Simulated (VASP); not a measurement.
System: CsCl-type BaTe, space group Pm-3m (No. 221), 2 atoms in the cell; cubic a = 4.262 Å. Starting point: HSE06, VASP PAW PBE potentials, release 64 (Ba_sv_GW, Te_GW), no spin polarisation, no spin-orbit coupling, 4×4×4 k mesh, 500 eV cutoff, Gaussian smearing of 0.01 eV (VASP 6.6.1). Many-body step: G0W0 with cutoff of the response function 150 eV, frequency points 48, empty bands 323 and GW iterations 1.

In HSE06 the smallest gap over these k points is 1.55 eV, with direct gaps of 1.73 eV at M, 1.94 eV at Γ and 3.33 eV at X.

Question: What does G0W0 give?

Answer: Over the k points that were corrected, the smallest gap goes from 1.55 eV in HSE06 (M to Γ) to 2.03 eV in G0W0 (M to Γ), a change of +0.48 eV (+31 %). Counted from the valence top, the lowest empty level moves by +0.48 eV at M, +0.48 eV at Γ and +0.47 eV at X; over the 10 points that were corrected the shifts run from +0.45 to +0.53 eV: a spread of 0.08 eV on a mean of 0.49 eV, so one scissor shift describes this level only roughly. The quasiparticle weight (renormalisation factor) lies between 0.75 and 0.80 for the top filled and first empty levels.

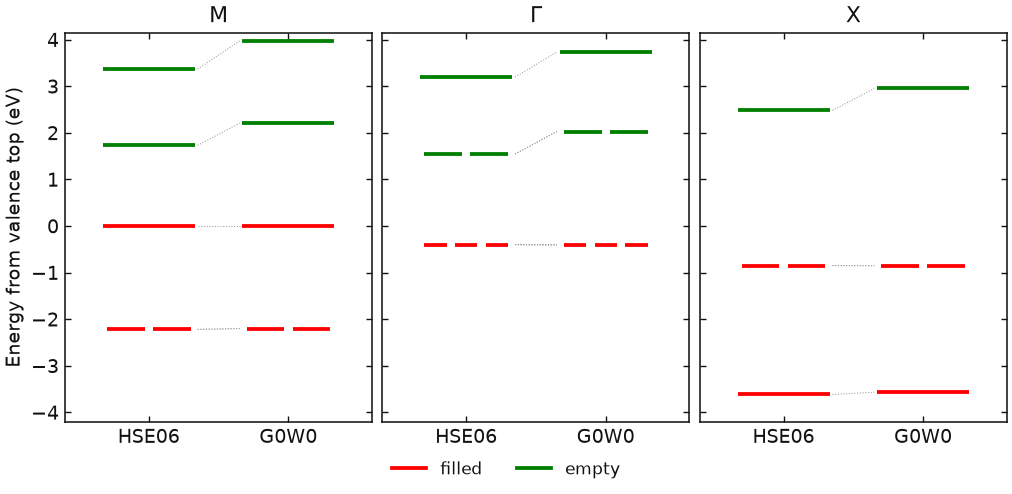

Levels at M, Γ and X in HSE06 and in G0W0, each set counted from its own valence top.

| k point | HSE06 direct gap (eV) | G0W0 direct gap (eV) |
| --- | --- | --- |
| M | 1.73 | 2.21 |
| Γ | 1.94 | 2.43 |
| X | 3.33 | 3.81 |

Bands, screening cutoff and mesh are small and nothing is extrapolated, so the quasiparticle values aren't converged. The PAW data sets were made with another functional. Spin-orbit coupling is left out, which matters for Ba and Te. The usual form of BaTe is rocksalt.

Cost: the VASP run behind this (2 atoms in its input) needed 78 min of wall time on one MPI rank of Intel Xeon Platinum 8259CL (Skylake/Cascade Lake). Launch command: `mpirun -np 1 vasp_std > vasp.out`. The host was shared, so the time is rough.
